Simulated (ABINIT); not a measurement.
Scan of the k-point mesh.
The run: GaN (P6_3mc, 4 atoms in the cell), by Kohn-Sham DFT of a periodic cell, PBE, JTH PAW PBE v2.0 (ABINIT 10.8.3); cutoff 680.28 eV, Fermi–Dirac smearing of 0.05 eV.
ΔE is the free energy less its value at the densest setting, 13×13×6.
Dashed lines or grey bands mark the tolerance: 1 meV/atom.
The atoms sit off their equilibrium sites.
Values: 4×4×2, 6×6×3, 8×8×4 and 13×13×6.

### How do the results converge (to 1 meV/atom)?

The free energy is within 1 meV/atom of the densest setting's value from 8×8×4 on. It is off by +17 meV/atom at 4×4×2 and +1.8 meV/atom at 6×6×3. The system has a gap, so the error falls steeply with the mesh.

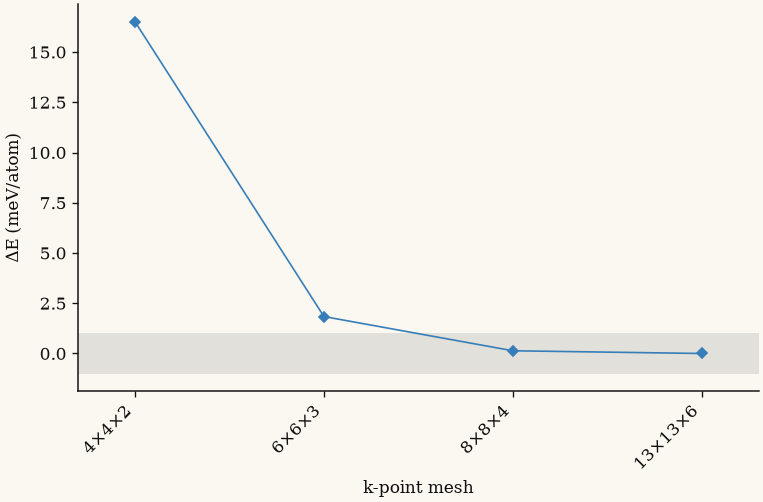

Time and hardware: 4 timed runs behind this (PBE single point; inputs of 4 atoms) needed 16 s to 2.2 min of wall time each, on one thread of Arm Neoverse V1. The hosts were shared, so the times are rough.
